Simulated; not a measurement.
## AlGa3N4: single-point calculation

The run: single-point calculation of AlGa3N4 (Pm, 8 atoms in the cell). Method and program: DFT, PBEsol, plane waves, PAW, spin-polarised.

The structure derives from a Materials Project entry. Some settings of this run were made unusual or wrong on purpose. Figures and captions count atoms from 1; the log counts them from 0 in places.

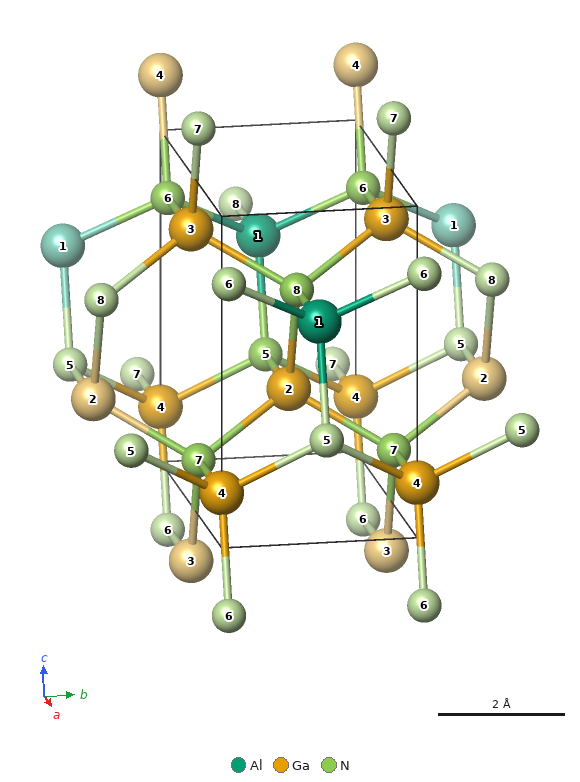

Figure 1. The structure as given in the input (ball-and-stick view of the cell of the calculation, seen slightly off an axis; neighbours outside the cell are drawn fainter; atoms are numbered from 1 in the order of the input).

### What the run reported

```csv
quantity,value
outcome,converged
space group (tolerance 0.01 Å),Pm (6)
electrons treated,62
free energy,−13274.4685 eV
Fermi energy,10.199 eV
gap on the k-point mesh,2.36 eV
net moment of the cell,0.00 μB
integrated absolute moment,0.00 μB
pressure,−0.01 GPa
largest force (length of the vector),0.005 eV/Å
hardware,"2 threads of Intel Xeon @ 2.50GHz (Skylake/Cascade Lake), 189 GiB of memory available, shared host"
wall time,2.1 min (CPU time 3.9 min)
peak memory,0.79 GiB
```

A setting was made wrong on purpose: a spin that needn't suit the system (`magnetization`). It hardly changed the energy here: the run converged to that of the sound run within 1 meV per atom. Warnings of the run: starting moments were lost or changed.

### The input
```yaml
crystal:
  lattice:
    - [5.1423512025, 0.0, 0.0001215039]
    - [0.0, 3.1649848011, 0.0]
    - [-0.0035856884, 0.0, 5.478494138]
  atoms:
    - { symbol: Al, position: [0.0006034235, 0.5, 0.6673576246] }
    - { symbol: Ga, position: [0.4991167026, 0.5, 0.3349195796] }
    - { symbol: Ga, position: [0.499027384, 0.0, 0.8315570006] }
    - { symbol: Ga, position: [0.9998617813, 0.0, 0.1661805284] }
    - { symbol: "N", position: [0.1196687536, 0.5, 0.3400974151] }
    - { symbol: "N", position: [0.1176459797, 0.0, 0.8263760593] }
    - { symbol: "N", position: [0.6204436392, 0.0, 0.1662162869] }
    - { symbol: "N", position: [0.6312323461, 0.5, 0.6672965055] }
basis:
  ecutwfc: 420
kpoints:
  mp_grid: { grid: [6, 8, 6] }
hamiltonian:
  xc: pbesol
scf:
  occupations: { method: gaussian, width: 0.05 }
  max_iter: 80
output:
  forces: true
  eigenvalues: true
  stress: true
magnetization:
  spin_polarized: true
  initial_magnetization: 15
```

Command:
```bash
dft run input.yaml --threads 2 --pin off --max-ram 5120MiB --backend cpu --events-out ev --progress --plain --runs-dir out
```

### Log
```
Engine: dft, x86_64-unknown-linux-gnu
Pseudopotentials: kind: paw
Pseudopotential: Al, paw, valence charge 3, recommended cutoff 420 eV (normal), Al.paw
Pseudopotential: Ga, paw, valence charge 13, recommended cutoff 420 eV (normal), Ga.paw
Pseudopotential: N, paw, valence charge 5, recommended cutoff 420 eV (normal), N.paw
Functional definition: PBEsol
  exchange = pbesol_x
  correlation = pbesol_c
Crystal: 8 atoms, lattice volume = 89.165 Å³
Basis set: ecut = 420 eV, 1749 PW (Γ), exchange–correlation on 72×48×80 points (8 copies of the dense FFT grid, shifted against one another)
Bands: 47, of which v1, the nominal top of the filled ones, is band 31 counted from 1 (30 counted from 0)
Symmetry: 2 space group operations
Space group: Pm (ITA 6), of the structure as read, at distance tolerance 4.5e-5 Å
Magnetic group: BNS 6.18 (UNI 25), of the structure as read, at distance tolerance 4.5e-5 Å
k-points: 100 of 288 (time reversal used)
Non-local potential: Al, projectors of the file, l = 0: 2, l = 1: 2, l = 2: 1
Non-local potential: Ga, projectors of the file, l = 0: 2, l = 1: 2, l = 2: 3, l = 3: 1
Non-local potential: N, projectors of the file, l = 0: 2, l = 1: 2, l = 2: 1
PAW form: soft (Blöchl's): semilocal exchange-correlation on the pseudo side does not see the compensation charge
PAW frozen core: Al, regenerated for the run's functional, and the local potential with it (the file was generated under x = pbe(κ = 0.804, μ = 0.2195149727645171), c = pbe(β = 0.06672455060314922))
PAW frozen core: Ga, regenerated for the run's functional, and the local potential with it (the file was generated under x = pbe(κ = 0.804, μ = 0.2195149727645171), c = pbe(β = 0.06672455060314922))
PAW frozen core: N, regenerated for the run's functional, and the local potential with it (the file was generated under x = pbe(κ = 0.804, μ = 0.2195149727645171), c = pbe(β = 0.06672455060314922))
PAW one-centre angular grid: Al, 110 points (default); XC on 64 Gauss nodes
PAW one-centre angular grid: Ga, 590 points (default); XC on 64 Gauss nodes
PAW one-centre angular grid: N, 110 points (default); XC on 64 Gauss nodes
Initial density: superposition of atomic densities (chi_scale 0.1, normalization cell, long waves kept (reshape's long-wave potential 0.10 eV rms))
Starting moments: Σ|m| = 15 μB on 8 of 8 sites
Initial wavefunctions: pseudopotential atomic-orbital guess
Functional: x = pbesol(κ = 0.804, μ = 0.12345679012345678), c = pbesol(β = 0.046)
iter 1 solved again at ethr=2.10e-3 eV; its pass at ethr=3.10e-3 eV (dr2=1.30e0 eV) is discarded
SCF iter   1: F=—  HF=-13216.434356 eV  |F-HF|=—  |Δ(HF+E_count)|=         —  Δρ=1.74e-1 (↑1.50e-1 ↓1.74e-1)  dr2=1.30e0  dr2_m=2.12e1  M=15.000 μB ∫|m|=15.000 μB  β_m=1.00  ethr=2.10e-3  ⟨swp⟩=1.1  Hψ=47501  notcnv=0
preconditioner: auto → Kerker (q_TF=auto, 2.568 Å⁻¹)  [metal: Δε(μ)=0.005 eV  Ē_g=18.067 eV  σ=0.050 eV  W_gap=0.06  n_scr=22 (ndim 8)  ℏωp=31.0 eV  f_vac=0.000  D(μ)=3.24/eV (n_scr^D=22)]
spin=Collinear: Kerker preconditioning applied to the charge; magnetization (m = ρ↑ − ρ↓) channel mixes plain (no charge-response kernel on spin).
SCF iter   2: F=—  HF=-13259.832478 eV  |F-HF|=—  |Δ(HF+E_count)|=         —  Δρ=1.61e-1 (↑1.08e-1 ↓1.61e-1)  dr2=9.87e0  dr2_m=1.34e1  M=0.000 μB ∫|m|=1.528 μB  β_m=0.30  ethr=2.09e-3  ⟨swp⟩=2.7  Hψ=20353  notcnv=0
Mixer restart at iter 2: flushing history
preconditioner: auto → Resta (q_TF=auto, 2.568 Å⁻¹)  ε∞=3.7  [insulator: Δε(μ)=0.417 eV  Ē_g=18.907 eV  σ=0.050 eV  W_gap=1.00  n_scr=22 (ndim 8)  ℏωp=31.0 eV  f_vac=0.000  D(μ)=0.00/eV (n_scr^D=0)  ε∞_Penn≈3.7]
spin=Collinear: Resta preconditioning applied to the charge; magnetization (m = ρ↑ − ρ↓) channel mixes plain (no charge-response kernel on spin).
SCF iter   3: F=—  HF=-13267.045677 eV  |F-HF|=—  |Δ(HF+E_count)|=    7.21e0  Δρ=1.06e-1 (↑8.67e-2 ↓1.06e-1)  dr2=2.84e0  dr2_m=6.96e0  M=0.000 μB ∫|m|=1.101 μB  β_m=0.30  ethr=2.09e-3  ⟨swp⟩=2.0  Hψ=16887  notcnv=0  defer=844
SCF iter   4: F=—  HF=-13270.429233 eV  |F-HF|=—  |Δ(HF+E_count)|=    3.38e0  Δρ=7.29e-2 (↑7.29e-2 ↓6.39e-2)  dr2=3.91e-1  dr2_m=3.68e0  M=0.000 μB ∫|m|=0.821 μB  β_m=0.30  ethr=2.09e-3  ⟨swp⟩=2.2  Hψ=14891  notcnv=0  defer=1162
SCF iter   5: F=—  HF=-13272.423598 eV  |F-HF|=—  |Δ(HF+E_count)|=    1.99e0  Δρ=4.79e-2 (↑4.78e-2 ↓4.79e-2)  dr2=1.14e-2  dr2_m=1.87e0  M=0.000 μB ∫|m|=0.642 μB  β_m=0.30  ethr=6.30e-4  ⟨swp⟩=2.0  Hψ=13793  notcnv=0  defer=1168
SCF iter   6: F=—  HF=-13273.454878 eV  |F-HF|=—  |Δ(HF+E_count)|=    1.03e0  Δρ=3.50e-2 (↑3.47e-2 ↓3.50e-2)  dr2=4.82e-3  dr2_m=9.89e-1  M=0.000 μB ∫|m|=0.506 μB  β_m=0.30  ethr=1.84e-5  ⟨swp⟩=2.0  Hψ=16538  notcnv=0  defer=1171
SCF iter   7: F=—  HF=-13273.957726 eV  |F-HF|=—  |Δ(HF+E_count)|=   5.03e-1  Δρ=2.55e-2 (↑2.54e-2 ↓2.55e-2)  dr2=4.81e-4  dr2_m=5.28e-1  M=0.000 μB ∫|m|=0.399 μB  β_m=0.30  ethr=7.78e-6  ⟨swp⟩=2.0  Hψ=16452  notcnv=0  defer=1171
SCF iter   8: F=—  HF=-13274.206252 eV  |F-HF|=—  |Δ(HF+E_count)|=   2.49e-1  Δρ=1.87e-2 (↑1.86e-2 ↓1.87e-2)  dr2=7.91e-5  dr2_m=2.84e-1  M=0.000 μB ∫|m|=0.316 μB  β_m=0.30  ethr=7.76e-7  ⟨swp⟩=3.0  Hψ=17444  notcnv=0  defer=1171
Mixer restart at iter 8: flushing history
spin-set hold released at iteration 8 (site moments contracting): the magnetisation degrees of freedom join the quasi-Newton model from the next iteration; the mixer history was flushed
SCF iter   9: F=—  HF=-13274.332174 eV  |F-HF|=—  |Δ(HF+E_count)|=   1.26e-1  Δρ=1.38e-2 (↑1.37e-2 ↓1.38e-2)  dr2=4.05e-5  dr2_m=1.54e-1  M=0.000 μB ∫|m|=0.250 μB  β_m=0.65  ethr=1.28e-7  ⟨swp⟩=3.0  Hψ=18423  notcnv=0  defer=1171
SCF iter  10: F=—  HF=-13274.467496 eV  |F-HF|=—  |Δ(HF+E_count)|=   1.35e-1  Δρ=1.04e-3 (↑1.04e-3 ↓1.03e-3)  dr2=7.31e-7  dr2_m=8.81e-4  M=0.000 μB ∫|m|=0.045 μB  β_m=0.82  ethr=6.54e-8  ⟨swp⟩=3.9  Hψ=24462  notcnv=0  defer=1171
SCF iter  11: F=—  HF=-13274.468425 eV  |F-HF|=—  |Δ(HF+E_count)|=   9.29e-4  Δρ=3.14e-4 (↑2.98e-4 ↓3.14e-4)  dr2=3.17e-7  dr2_m=7.65e-5  M=0.000 μB ∫|m|=0.014 μB  β_m=0.91  ethr=1.18e-9  ⟨swp⟩=3.5  Hψ=22452  notcnv=0  defer=1162
SCF iter  12: F=—  HF=-13274.468525 eV  |F-HF|=—  |Δ(HF+E_count)|=   9.96e-5  Δρ=3.00e-5 (↑3.00e-5 ↓1.49e-5)  dr2=5.42e-7  dr2_m=2.87e-7  M=0.000 μB ∫|m|=0.001 μB  β_m=0.93  ethr=5.11e-10  ⟨swp⟩=3.0  Hψ=20651  notcnv=0  defer=1162
SCF iter  13: F=—  HF=-13274.468525 eV  |F-HF|=—  |Δ(HF+E_count)|=   5.41e-7  Δρ=1.40e-5 (↑9.84e-6 ↓1.40e-5)  dr2=3.16e-7  dr2_m=2.23e-8  M=0.000 μB ∫|m|=0.000 μB  β_m=0.76  ethr=5.11e-10  ⟨swp⟩=2.0  Hψ=14445  notcnv=0  defer=1162
SCF iter  14: F=—  HF=-13274.468525 eV  |F-HF|=—  |Δ(HF+E_count)|=   1.65e-7  Δρ=4.45e-6 (↑2.59e-6 ↓4.45e-6)  dr2=3.10e-8  dr2_m=2.45e-9  M=0.000 μB ∫|m|=0.000 μB  β_m=0.70  ethr=1.61e-10  ⟨swp⟩=7.7  Hψ=42763  notcnv=0
SCF iter  15: F=—  HF=-13274.468525 eV  |F-HF|=—  |Δ(HF+E_count)|=   4.27e-9  Δρ=8.24e-7 (↑6.82e-7 ↓8.24e-7)  dr2=2.08e-10  dr2_m=4.08e-10  M=0.000 μB ∫|m|=0.000 μB  β_m=0.83  ethr=5.00e-11  ⟨swp⟩=3.0  Hψ=22569  notcnv=0
SCF iter  16: F=-13274.468525 eV  HF=-13274.468525 eV  |F-HF|=5.64e-11  |Δ(HF+E_count)|=   1.11e-9  Δρ=1.90e-7 (↑1.90e-7 ↓1.89e-7)  dr2=8.24e-11  dr2_m=1.11e-11  M=0.000 μB ∫|m|=0.000 μB  ethr=1.00e-12  ⟨swp⟩=2.7  Hψ=17140  notcnv=0
SCF 1 converged in 16 iterations: F = -13274.468525 eV  dr2 = 8.24e-11
  greatest PAW one-centre occupation: 0.995 electrons in one spin orbital (limit 2), on the Ga atom at site 3 (counted from 0), in its partial waves of l = 2
```

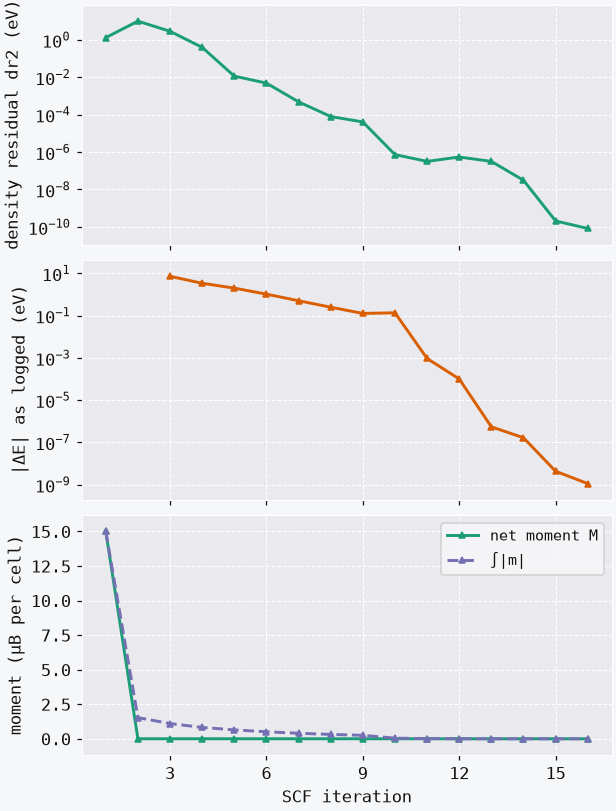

Figure 2. Convergence of the self-consistent field: density residual dr2, size of the energy change and magnetic moment against the SCF iteration. The residual comes down, with one marked jump up, by a factor of about 8, at step 2. The net moment goes from 15.0 to 0.0 μB per cell, and ∫|m| falls to zero.

```
WARN: the starting moments were not kept: the SCF closed with an absolute magnetisation of 4.9e-6 μB, where they sum to 15 μB in size (8 sites). That is at most 0.1 of that sum. Measured as dr2_m measures the in/out step, that magnetisation stands 1.6e-12 eV from none, at or under the dr2_threshold of 1.0e-7 eV: it is no larger than a step whose dr2_m would equal this threshold. The system may hold no moment; this SCF shows only that its start led to no more than that. To try another start: raise the starting moments (crystal.atoms[].spin, magnetization.per_species, magnetization.initial_magnetization, or on a non-collinear deck that types none of these the spinor_matrix: blocks that start its atoms; where the total moment is fixed, keep their sum and leave initial_magnetization as it is; typed ones take the place of any that the run laid by itself, positive ones on a crystal's lanthanoids without a Hubbard term where scf.initial_density.shell_occupations: [] is typed) or, if the notice of its spin-set hold's release reads "site moments contracting" or "site moments show no strong build", lengthen the hold (scf.mixing.spin_hold: { on: { confirm: 4 } }). Each may lead to a state that holds a moment. A second SCF, from the converged charge density, with the starting moments and any scf.initial_density.shell_occupations laid on it anew, would have followed, and was not run: the deck does not ask for one (magnetization.retry_lost_moments is false, the default). To let it run, set magnetization.retry_lost_moments: true and run the deck again, where that key's refused combinations let it; where memory then withholds it, that run's warning says so.
SCF converged after 16 iterations
Magnetization: 0.0000 μB (31.0000 up, 31.0000 down)
Absolute magnetization: 0.0000 μB (∫|ρ↑−ρ↓|, with the PAW one-centre terms)
Spin contamination: 0.0000 ħ² per cell (⟨S²⟩ above its minimum at these occupations)
Per-site moments (μB) at R_I (Å): [(-1.0408778069126223e-7, 0.7816558109615465), (-1.4083163127441434e-8, 0.7986417666935269), (7.891691836767134e-9, 0.798786885463357), (1.007276357108837e-8, 0.8031514946907885), (4.048027934424689e-7, 0.7816558109615465), (5.050872781151297e-7, 0.7853582373306871), (5.470584031804331e-7, 0.7986417666935269), (3.55433390353321e-7, 0.7835171944206708)]
Free energy (F): -13274.468525 eV
Harris-Foulkes:  -13274.468525 eV  (|F-HF|=5.64e-11)
Internal energy: -13274.468525 eV  (E = F + TS)
E sigma→0 (E₀):  -13274.468525 eV
Fermi energy:    10.198687 eV
--- Per-component energies (eV) ---
  E_band       = -18.387086
  E_kinetic    = 898.914667
  E_local      = -6609.796704  (includes V_loc(G=0)·N_el)
  E_nonlocal   = 1482.335041
  E_hartree    = 3027.138340
  E_xc         = -483.762577
  E_vxc        = -509.075098  (∫ρ·V_xc dr)
  E_paw        = -6805.903789  (= ΣΔE_a)
  E_vpaw       = -1335.041940  (= ΣTr[D̂ρ^β])
  E_aug_tail   = 0.000144  (compensation charges beyond the density's cutoff)
  E_ewald      = -4786.114115
  E_core_change = 2.720468  (= ΣΔE_core)
  E_smearing   = -0.000000  (= −TS)
  E_closure    = 0.000000  (closes the sum)
  Σ components = -13274.468525   (vs F -13274.468525, Δ=0.00e0)
--- Forces (eV/Å), atoms counted from 1 ---
  atom   1  Al     0.00304351     0.00000000     0.00073856
  atom   2  Ga     0.00198631     0.00000000     0.00243950
  atom   3  Ga     0.00312924     0.00000000    -0.00068970
  atom   4  Ga    -0.00449332     0.00000000    -0.00048748
  atom   5  N     -0.00084751    -0.00000000     0.00060906
  atom   6  N     -0.00221938    -0.00000000    -0.00009282
  atom   7  N      0.00221392     0.00000000    -0.00106642
  atom   8  N     -0.00282305     0.00000000    -0.00145046
  max |Σ_I F_I| component: 1.03e-5 eV/Å
--- Stress (GPa, compression-positive) ---
        0.005604       0.000000      -0.003229
        0.000000      -0.006244       0.000000
       -0.003203       0.000000      -0.023424
  P = ⅓ Tr σ = -0.0080 GPa (-0.080 kbar)
--- Band table (eV; the first three rows and the last of 200) ---
  k-point 0 ↑: bands = ["-6.7967", "-5.8738", "-5.6695", "-5.4089", "-4.2899", "-4.2887", "-4.2755", "-4.2289", "-4.1867", "-4.1370", "-4.1311", "-4.0907", "-4.0360", "-3.9873", "-3.9822", "-3.9310", "-3.0829", "-2.9502", "-2.3991", "2.0858", "2.7460", "4.0029", "4.9597", "6.3941", "6.8395", "7.8954", "7.9832", "8.1629", "8.9344", "8.9906", "9.0193", "11.3781", "13.6345", "14.1884", "14.7312", "15.4130", "18.0320", "18.5738", "19.0545", "19.1931", "19.4593", "19.4703", "20.2331", "20.9894", "20.9933", "21.4632", "22.5869"]
  k-point 1 ↑: bands = ["-6.7238", "-5.8964", "-5.6758", "-5.4192", "-4.2887", "-4.2816", "-4.2603", "-4.2244", "-4.1829", "-4.1382", "-4.1354", "-4.0911", "-4.0395", "-3.9979", "-3.9876", "-3.9352", "-3.3560", "-2.8908", "-2.3278", "2.1938", "2.9717", "4.1853", "4.7413", "6.4810", "7.1839", "7.5044", "7.8098", "8.1706", "8.4127", "8.8898", "8.9642", "11.8995", "14.0038", "14.2672", "14.8654", "15.4827", "17.8676", "18.3470", "18.7663", "19.2417", "19.4705", "19.5739", "20.2512", "20.6961", "21.1303", "21.2219", "22.5173"]
  k-point 2 ↑: bands = ["-6.5253", "-6.0072", "-5.6785", "-5.4396", "-4.2836", "-4.2672", "-4.2142", "-4.2066", "-4.1780", "-4.1448", "-4.1374", "-4.0910", "-4.0493", "-4.0204", "-4.0010", "-3.9409", "-3.7543", "-2.7798", "-2.3490", "2.4973", "3.3801", "4.1681", "5.1808", "6.4042", "6.7246", "7.3610", "7.5102", "7.8065", "8.2867", "8.7036", "8.8133", "12.8184", "14.1615", "14.7778", "15.1969", "15.8756", "17.2529", "17.8720", "18.1857", "19.4793", "19.6339", "19.8526", "19.8534", "20.5799", "20.7241", "21.4213", "21.8102"]
  k-point 99 ↓: bands = ["-5.8251", "-5.6558", "-5.5706", "-5.1928", "-4.2717", "-4.2428", "-4.1658", "-4.1619", "-4.1250", "-4.1155", "-4.0764", "-4.0367", "-4.0231", "-3.9523", "-3.9415", "-3.1935", "-2.7458", "-2.6557", "-2.5487", "2.3054", "2.4302", "2.4734", "3.1997", "6.9469", "7.0573", "7.1619", "7.1777", "7.2517", "7.2821", "7.3589", "7.3771", "13.3351", "13.4160", "13.4858", "13.8866", "16.2126", "16.8531", "17.0397", "17.9789", "19.0081", "19.1035", "19.2296", "20.0122", "21.1731", "21.3614", "21.5407", "21.5480"]
```
